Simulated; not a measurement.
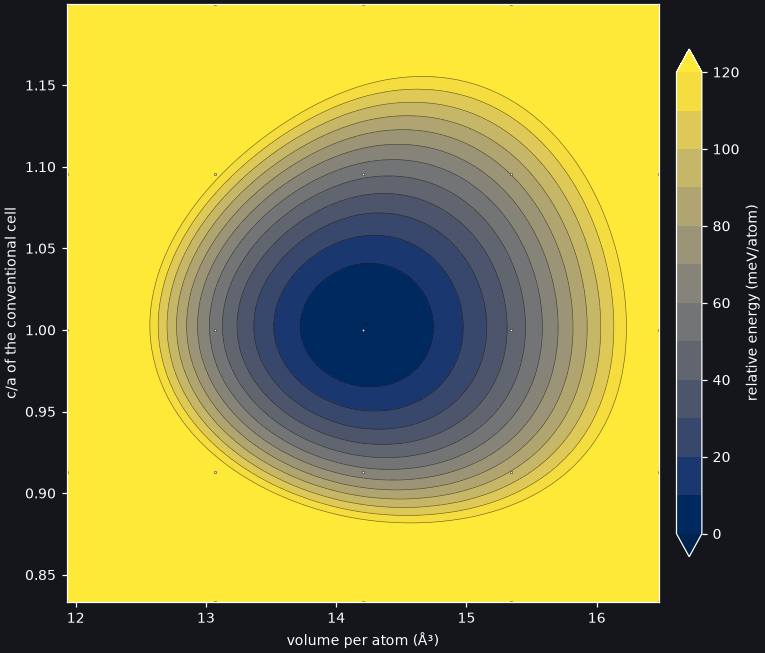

ZrPbO₃ (Pm-3m, No. 221; 5 atoms in the cell). The energy is mapped over volume and the cell's shape. The first coordinate is: volume per atom; the second: c/a of the conventional cell. Nothing is relaxed (symmetry fixes all fractional coordinates). The scan uses a 5 × 5 grid. Points are written as (first, second). All energies are given in meV/atom relative to the lowest grid point. The band gap closes in part of the range. The calculation used an electronic-structure code, DFT PBEsol, scalar-relativistic, plane waves, PAW. Settings: cutoff 520 eV, k-mesh 8×8×8, gaussian smearing 0.05 eV, no spin polarisation.

The picture shows filled contours, dots at the grid points, one colour for all values above the top of the scale. Between grid points the surface is interpolated.

> Where is the minimum, and how stiff is the well along each coordinate?

The interpolated minimum is at volume per atom ≈ 14.20 Å³, c/a of the conventional cell ≈ 1.000. The curvatures there are about 0.37 eV/(Å³)² and 66 eV, with a cross term of about 0 eV/Å³ (per cell of 5 atoms). Round the minimum the two coordinates are nearly uncoupled.

Time and hardware: the run behind this (5 atoms in its input) took 7.7 min of wall time on one thread of Arm Neoverse N1. The command was `dft run input.yaml --threads 1 --pin off --max-ram 2048MiB --backend cpu --events-out ev --progress --plain --runs-dir out`. The host was shared, so the time is rough. The program was a development build.
